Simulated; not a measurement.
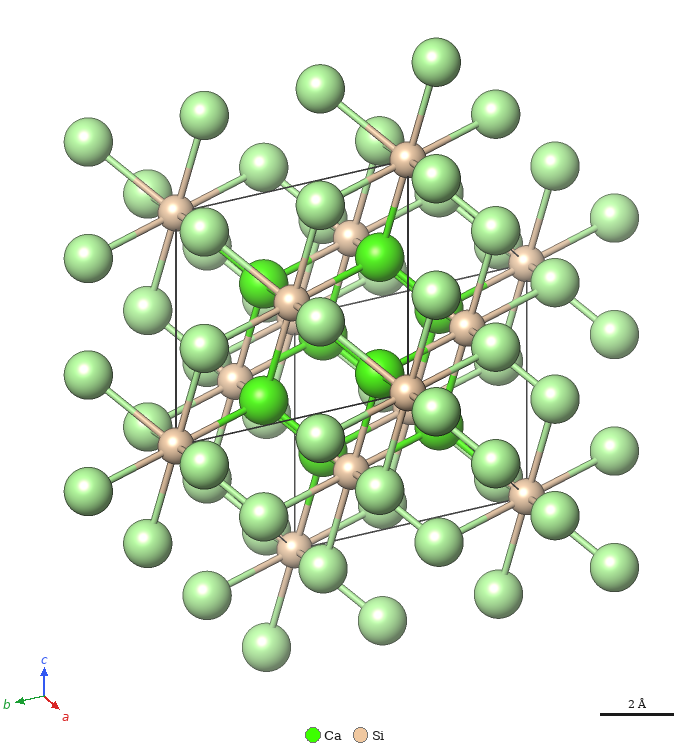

The figure gives a ball-and-stick picture of the atoms, viewed from a general direction. Lines trace the edges of the conventional unit cell. The bonded neighbours beyond the faces are included, in fainter colours.

Ca2Si, space group Fm-3m (No. 225), a = 7.16 Å, b = 7.16 Å, c = 7.16 Å, α = 90.00°, β = 90.00°, γ = 90.00°.

Calculation details: DFT, PBE0, plane waves, PAW; E_cut = 420 eV, k-points about 0.38 Å⁻¹ apart, no spin polarisation.

### Is it conducting or gapped at this level?

A semiconductor at this level, with a gap of 1.67 eV, indirect; the smallest direct gap is 1.71 eV.

### State the hydrostatic pressure.

The computed pressure is 0.1 GPa, close to zero.

Its origin is a structure listed in the Materials Project. Earlier steps of the study may have refined or changed the cell and positions. The program was used for an electronic-structure calculation on it.

Run time: a run of the PBE0 single point behind this (3 atoms in its input) took 33 s of wall time on 2 threads of Arm Neoverse V2, with a peak memory of 0.82 GiB. The host was shared with other jobs. The program was a development build.
